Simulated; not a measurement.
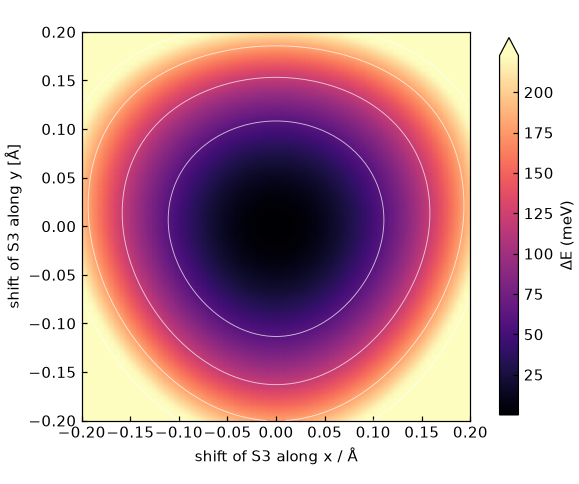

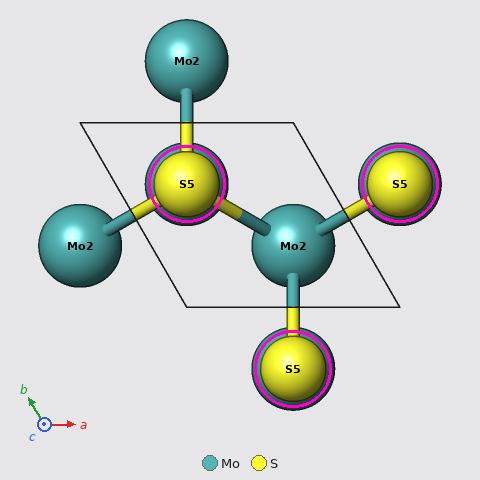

Energy landscape of MoS₂ (P6_3/mmc, No. 194; 6 atoms in the cell). 
- Atom S3 is moved over a plane while all other atoms and the cell stay fixed (its periodic images move with it) (x along [1 0 0], y along [1 2 0], z along [0 0 1] of the conventional cell).
- The first coordinate is: shift of S3 along x; the second: shift of S3 along y.
- Grid: 5 × 5 points; 15 points were computed and 10 follow by symmetry.
- Points are written as (first, second).
- All energies are given in meV per cell relative to the lowest grid point.
- Method: DFT PBE+D3(BJ), scalar-relativistic, plane waves, PAW. Settings: cutoff 420 eV, k-mesh 12×12×4 in the order of the run's cell vectors, gaussian smearing 0.05 eV, no spin polarisation.

In the figure: a smooth colour map with a few white contour lines, one colour for all values above the top of the scale. Between grid points the surface is interpolated. The second picture is the structure at the lowest point

Where are the wells?

The lowest grid point is at (0.0 Å, 0.0 Å). No other kind of well shows on this grid. The highest grid point, (−0.2 Å, −0.2 Å), lies 422 meV above the lowest. Near the minimum the well is nearly round, with a curvature of about 9.9 eV/Å².

The values on the grid:

| shift of S3 along y ↓, shift of S3 along x → | −0.2 | −0.1 | 0.0 | 0.1 | 0.2 |
| --- | --- | --- | --- | --- | --- |
| 0.2 | 357 | 249 | 212 | 249 | 357 |
| 0.1 | 222 | 94 | 51 | 94 | 222 |
| 0.0 | 196 | 49 | 0 | 49 | 196 |
| −0.1 | 267 | 102 | 47 | 102 | 267 |
| −0.2 | 422 | 240 | 179 | 240 | 422 |
